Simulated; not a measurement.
## KBiS₂: molecular dynamics (part 4 of 4)

KBiS₂ (R-3m, 16 atoms in the cell); DFT PBEsol, scalar-relativistic, plane waves, PAW, no spin polarisation; cutoff 420 eV, 2×2×2 k-mesh, Fermi–Dirac smearing of 0.1034 eV. The structure derives from an entry of the Crystallography Open Database. Some settings of this run were made unusual or wrong on purpose.

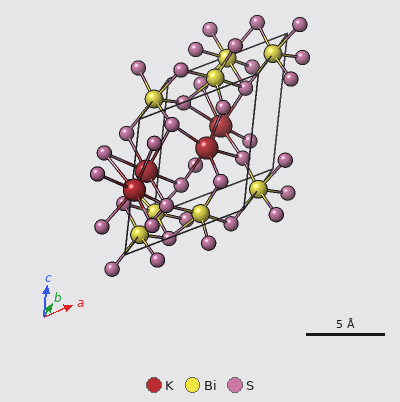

Fig. 1: The geometry at step 26 of the log (ball-and-stick view of the cell of the calculation, seen slightly off an axis; bonded neighbours outside the cell are drawn too).

### Trajectory as extended XYZ, continued
```
16
Lattice="4.1831 7.2454 0.0000 -4.1831 7.2454 0.0000 0.0000 4.8303 7.4604" Properties=species:S:1:pos:R:3:forces:R:3 step=22 time_fs=264.0 energy=-62121.92383 temperature=1398.3 pressure_GPa=0.42
K     0.1410    9.7677    3.6652   -0.7752  -0.6516  -0.6035
K     2.4485    5.7716    3.6018   -0.6085  -0.0660   1.4066
K    -1.4952    5.6515    3.7042   -0.4945   0.6978   0.0387
K    -0.3177    2.5575    3.3852    0.5014  -0.5208   0.2938
Bi    0.0951    0.0400    0.0666    0.1905  -0.0860   1.1390
Bi   -2.1403    3.6051   -0.0854    0.2732   0.2434   0.6307
Bi    2.2551    3.3944    0.0293   -0.5008   0.2994   0.7199
Bi    0.3725    7.0739   -0.1417   -0.8535   0.4493   1.8504
S     0.3723    4.8021    1.5684   -0.0974  -0.3131  -0.5449
S    -2.0013    8.3667    1.7482   -0.6860   0.3432  -0.9357
S     2.1683    7.8900    1.8717    0.2101   1.2113  -1.1782
S    -0.0556   12.2325    1.6883    0.9625  -0.8678  -1.4878
S     0.2596   14.3330    5.9079   -0.0893   0.3687  -0.2508
S     1.7221   10.6955    5.6777    2.1472  -0.4145  -0.0908
S    -1.8661   10.8329    6.2215   -0.8063  -0.3327  -0.7450
S    -0.1124    7.3246    6.0641    0.6265  -0.3606  -0.2427
16
Lattice="4.1831 7.2454 0.0000 -4.1831 7.2454 0.0000 0.0000 4.8303 7.4604" Properties=species:S:1:pos:R:3:forces:R:3 step=23 time_fs=276.0 energy=-62122.23988 temperature=934.7 pressure_GPa=-0.01
K     0.0963    9.7190    3.6966   -0.7085  -0.5810  -0.6149
K     2.4253    5.7958    3.6451   -0.6050  -0.1498   1.1717
K    -1.5764    5.6655    3.7130   -0.4654   0.5537   0.0893
K    -0.2591    2.4921    3.3725    0.4035  -0.3760   0.3527
Bi    0.1094    0.0566    0.0622   -0.1490  -0.0782   0.9598
Bi   -2.1249    3.6189   -0.0587    0.2759   0.0605   0.4058
Bi    2.2718    3.3905    0.0257   -0.5498   0.3253   0.3389
Bi    0.3761    7.0456   -0.1247   -0.7690   0.4519   1.5051
S     0.2547    4.8104    1.5384    0.0985  -0.6232  -0.3857
S    -2.0849    8.3368    1.6218   -0.3704   0.4023  -0.4034
S     2.1734    7.8888    1.8693   -0.0718   1.1748  -1.0776
S    -0.0101   12.2333    1.7371    0.7549  -0.8659  -1.3928
S     0.2558   14.2187    5.8619   -0.0770   0.7652   0.0160
S     1.7226   10.6139    5.7029    1.9093  -0.2771  -0.0485
S    -2.0065   10.8712    6.2884   -0.1486  -0.5566  -1.0155
S    -0.0734    7.3273    5.9830    0.4722  -0.2260   0.0990
16
Lattice="4.1831 7.2454 0.0000 -4.1831 7.2454 0.0000 0.0000 4.8303 7.4604" Properties=species:S:1:pos:R:3:forces:R:3 step=24 time_fs=288.0 energy=-62122.52596 temperature=1167.0 pressure_GPa=0.35
K     0.1430    9.5726    3.7019   -0.7637  -0.4830  -0.7835
K     2.3898    5.7696    3.6804   -0.3614  -0.1540   0.7645
K    -1.6662    5.7125    3.6662   -0.3765   0.4146   0.1610
K    -0.1639    2.4839    3.4064    0.2468  -0.4000   0.3978
Bi    0.1075    0.0468    0.0920   -0.4716  -0.0400   0.4613
Bi   -2.1336    3.6282   -0.0592    0.2400   0.0507   0.2397
Bi    2.2456    3.3731    0.0017   -0.5255   0.3995  -0.0647
Bi    0.3953    7.0234   -0.0883   -0.8513   0.4491   1.0342
S     0.2262    4.7639    1.5293    0.0809  -0.4235  -0.3212
S    -2.1431    8.3640    1.5193    0.0159   0.2817   0.2161
S     2.2217    7.8880    1.8206   -0.3441   1.0682  -0.5495
S     0.0559   12.2337    1.6858    0.4355  -0.8365  -0.7984
S     0.2426   14.2226    5.8088   -0.0156   0.6257   0.2589
S     1.6637   10.5580    5.6979    1.8379   0.0151   0.0863
S    -2.1179   10.8795    6.3130    0.5807  -0.7912  -1.2278
S     0.0062    7.3133    5.9531    0.2720  -0.1763   0.1252
16
Lattice="4.1831 7.2454 0.0000 -4.1831 7.2454 0.0000 0.0000 4.8303 7.4604" Properties=species:S:1:pos:R:3:forces:R:3 step=25 time_fs=300.0 energy=-62122.66204 temperature=1032.5 pressure_GPa=0.69
K     0.2268    9.4019    3.6502   -0.6374  -0.2076  -0.5091
K     2.3406    5.7674    3.6813   -0.1924  -0.1545   0.6123
K    -1.7551    5.7145    3.6100   -0.3231   0.4131   0.2473
K    -0.1008    2.5393    3.4339    0.1803  -0.6147   0.4988
Bi    0.1046    0.0457    0.1051   -0.2887  -0.2569   0.2621
Bi   -2.1323    3.6488   -0.0605   -0.0542  -0.0404   0.2165
Bi    2.2154    3.3777   -0.0304   -0.1436   0.3345  -0.0997
Bi    0.4193    6.9860   -0.0480   -1.3452   0.8333   1.0221
S     0.2075    4.6984    1.5346    0.0292   0.0286  -0.3483
S    -2.1689    8.4041    1.4743    0.1378   0.0626   0.5052
S     2.2371    7.9127    1.7701   -0.2887   0.9399  -0.1951
S     0.0894   12.2168    1.6890    0.3484  -0.7575  -0.6390
S     0.1933   14.2806    5.7500    0.1049   0.4056   0.4893
S     1.6349   10.5504    5.7491    1.8456  -0.2288  -0.6110
S    -2.1339   10.8381    6.2917    0.6079  -0.5835  -1.1786
S     0.0759    7.2865    6.0175    0.0191  -0.1738  -0.2730
16
Lattice="4.1831 7.2454 0.0000 -4.1831 7.2454 0.0000 0.0000 4.8303 7.4604" Properties=species:S:1:pos:R:3:forces:R:3 step=26 time_fs=312.0 energy=-62122.41800 temperature=1052.9 pressure_GPa=1.32
K     0.3295    9.3145    3.5820   -0.6776   0.0366  -0.1068
K     2.2799    5.8194    3.6622   -0.0805  -0.4437   0.7290
K    -1.8466    5.6685    3.5638   -0.2660   0.5428   0.3872
K    -0.0874    2.5956    3.4424    0.2377  -0.8634   0.6356
Bi    0.1155    0.0489    0.0879    0.0686  -0.4027   0.3683
Bi   -2.1438    3.6771   -0.0226   -0.2864   0.0413  -0.0189
Bi    2.1972    3.3962   -0.0535    0.4262   0.0945   0.0246
Bi    0.4427    6.9458   -0.0093   -2.1478   1.4269   1.2898
S     0.1095    4.6404    1.5117    0.1080   0.3524  -0.2985
S    -2.1611    8.4528    1.4589    0.0285  -0.2643   0.6337
S     2.2089    7.8761    1.7697    0.0915   1.0484  -0.3326
S     0.0983   12.2079    1.6947    0.3668  -0.7819  -0.5910
S     0.1136   14.3016    5.7093    0.1655   0.3570   0.6403
S     1.6555   10.5544    5.8428    2.0757  -0.6569  -1.6645
S    -2.1189   10.8082    6.2181    0.3544  -0.4719  -0.8650
S     0.1646    7.2241    6.1004   -0.4647  -0.0152  -0.8310
16
Lattice="4.1831 7.2454 0.0000 -4.1831 7.2454 0.0000 0.0000 4.8303 7.4604" Properties=species:S:1:pos:R:3:forces:R:3 step=27 time_fs=324.0 energy=-62121.92065 temperature=1329.0 pressure_GPa=2.33
K     0.3881    9.2698    3.5526   -0.8049   0.1244   0.0543
K     2.2256    5.8476    3.6995   -0.0190  -0.7366   0.7513
K    -1.9187    5.6151    3.5420   -0.0875   0.7246   0.6088
K    -0.1512    2.6082    3.4314    0.3568  -0.9520   0.7363
Bi    0.1227    0.0534    0.0815    0.3859  -0.4248   0.5473
Bi   -2.1709    3.7131    0.0448   -0.4209  -0.0648  -0.1556
Bi    2.1865    3.4105   -0.0802    1.1918   0.0169   0.3503
Bi    0.4869    6.9055    0.0103   -2.5441   1.7020   1.3327
S     0.0086    4.6028    1.4843    0.3108   0.5662  -0.1888
S    -2.1853    8.5399    1.4873    0.0115  -0.6747   0.6633
S     2.2315    7.8270    1.8026    0.0902   1.0255  -0.5804
S     0.1606   12.2289    1.7133    0.1224  -0.8165  -0.5626
S     0.0147   14.2708    5.6919    0.2183   0.3729   0.7450
S     1.7069   10.5582    5.8569    2.0172  -0.6058  -1.9604
S    -2.1511   10.7442    6.1917    0.3953  -0.1667  -0.7938
S     0.2784    7.1953    6.1755   -1.2238  -0.0905  -1.5477
16
Lattice="4.1831 7.2454 0.0000 -4.1831 7.2454 0.0000 0.0000 4.8303 7.4604" Properties=species:S:1:pos:R:3:forces:R:3 step=28 time_fs=336.0 energy=-62121.64824 temperature=1556.9 pressure_GPa=2.94
K     0.4486    9.2128    3.5138   -1.0729   0.2247   0.1736
K     2.1703    5.8456    3.7699    0.0656  -0.7004   0.4732
K    -1.9118    5.5544    3.5448   -0.0673   0.8650   0.8313
K    -0.2100    2.5512    3.4221    0.4637  -0.7970   0.7542
Bi    0.1379    0.0691    0.0880    0.5887  -0.3693   0.6558
Bi   -2.1849    3.7577    0.1263   -0.2513  -0.5031  -0.2409
Bi    2.2065    3.4216   -0.1196    1.9012   0.1016   0.8803
Bi    0.5310    6.8896    0.0182   -2.0410   1.1990   0.6237
S    -0.0005    4.6296    1.5309    0.4247   0.5663  -0.3242
S    -2.2445    8.6314    1.5441    0.1414  -1.0778   0.6132
S     2.2615    7.8519    1.8121    0.0006   0.5111  -0.6959
S     0.2434   12.1662    1.7247   -0.3446  -0.5025  -0.3250
S    -0.0286   14.2319    5.6990    0.2847   0.3418   0.7754
S     1.7636   10.4742    5.8076    1.2469   0.2769  -1.1982
S    -2.2343   10.6567    6.1722    0.5839   0.3165  -0.8988
S     0.3546    7.1942    6.2293   -1.9244  -0.4527  -2.0978
16
Lattice="4.1831 7.2454 0.0000 -4.1831 7.2454 0.0000 0.0000 4.8303 7.4604" Properties=species:S:1:pos:R:3:forces:R:3 step=29 time_fs=348.0 energy=-62121.76915 temperature=1113.4 pressure_GPa=2.27
K     0.4995    9.1780    3.4360   -1.2871   0.3005   0.2789
K     2.0926    5.8446    3.8333    0.2514  -0.5168   0.2623
K    -1.8339    5.5017    3.5546   -0.4425   0.8789   0.9180
K    -0.2280    2.4307    3.4139    0.5312  -0.4872   0.7180
Bi    0.1545    0.0739    0.0785    0.9237  -0.3570   0.4313
Bi   -2.1912    3.7721    0.1808    0.1623  -0.3020  -0.7037
Bi    2.2436    3.4233   -0.1621    1.2760  -0.3842   0.9664
Bi    0.5382    6.9081    0.0224   -1.4423   0.2470  -0.1460
S     0.0698    4.7005    1.6460    0.3316   0.3290  -0.8427
S    -2.2797    8.6763    1.5666    0.2202  -1.4045   0.5238
S     2.2849    7.8710    1.7308   -0.2067   0.2467  -0.3922
S     0.2456   12.0578    1.7266   -0.4696  -0.2006   0.0363
S    -0.0095   14.2570    5.7538    0.3211   0.2021   0.6012
S     1.8212   10.3173    5.7601    0.4248   1.5197  -0.6187
S    -2.2939   10.6233    6.0816    0.6617   0.0771  -0.4630
S     0.3143    7.1528    6.1842   -1.2558  -0.1485  -1.5700
```

This output came from the following input.

### Input
```yaml
crystal:
  lattice:
    - [4.1831300514, 7.2453937838, 0.0]
    - [-4.1831300514, 7.2453937838, 0.0]
    - [0.0, 4.8302625225, 7.4603688752]
  atoms:
    - { symbol: K, position: [0.5, 0.5, 0.5] }
    - { symbol: K, position: [0.5, 0.0, 0.5] }
    - { symbol: K, position: [0.0, 0.5, 0.5] }
    - { symbol: K, position: [0.0, 0.0, 0.5] }
    - { symbol: Bi, position: [0.0, 0.0, 0.0] }
    - { symbol: Bi, position: [0.0, 0.5, 0.0] }
    - { symbol: Bi, position: [0.5, 0.0, 0.0] }
    - { symbol: Bi, position: [0.5, 0.5, 0.0] }
    - { symbol: S, position: [0.26227, 0.26227, 0.21319] }
    - { symbol: S, position: [0.26227, 0.76227, 0.21319] }
    - { symbol: S, position: [0.76227, 0.26227, 0.21319] }
    - { symbol: S, position: [0.76227, 0.76227, 0.21319] }
    - { symbol: S, position: [0.73773, 0.73773, 0.78681] }
    - { symbol: S, position: [0.73773, 0.23773, 0.78681] }
    - { symbol: S, position: [0.23773, 0.73773, 0.78681] }
    - { symbol: S, position: [0.23773, 0.23773, 0.78681] }
basis:
  ecutwfc: 420
kpoints:
  mp_grid: { grid: [2, 2, 2], shift: [0.5, 0.5, 0.5] }
hamiltonian:
  xc: pbesol
scf:
  occupations: { method: fermi_dirac, width: 0.1034 }
  lower_state_search: "off"
  convergence: { dr2_threshold: 1.0e-07 }
output:
  forces: true
  stress: true
md:
  timestep: 12.0
  n_steps: 29
  ensemble: nvt_langevin
  temperature: 1200.0
  initial_velocities: maxwell_boltzmann
  seed: 28582
  friction: 0.05
```

Run as:
```bash
dft run input.yaml --threads 4 --pin off --max-ram 5120MiB --backend cpu --events-out ev --progress --plain --runs-dir out
```

### Outcome

```json
{"quantity": "outcome", "value": "finished"}
{"quantity": "mean temperature over the second half", "value": "1230 K"}
{"quantity": "trajectory", "value": "29 steps, 348 fs"}
{"quantity": "ensemble", "value": "nvt_langevin"}
{"quantity": "temperature in the input", "value": "1200.0 K"}
{"quantity": "time step", "value": "12.0 fs"}
{"quantity": "space group of the start (tolerance 0.01 Å)", "value": "R-3m (166)"}
{"quantity": "electrons treated", "value": "144"}
{"quantity": "potential energy (free energy of the electrons) (last step)", "value": "−62121.7692 eV"}
{"quantity": "Fermi energy (last step)", "value": "6.441 eV"}
{"quantity": "pressure (without the kinetic term) (last step)", "value": "1.72 GPa"}
{"quantity": "largest force (length of the vector) (last step)", "value": "2.016 eV/Å"}
{"quantity": "hardware", "value": "4 threads of an Arm (aarch64) CPU, shared host"}
{"quantity": "wall time", "value": "3.1 min (CPU time 12 min)"}
{"quantity": "peak memory", "value": "1.1 GiB"}
```

### What went wrong

Some settings of this run were drawn to be unusual or wrong. It finished; results that depend on the unusual settings are not reference values. The program warns: the SCF threshold is looser than advised for the printed stress. So short a trajectory is not equilibrated. The logged temperature at the start can lie below the typed one, since it is counted over all degrees of freedom.
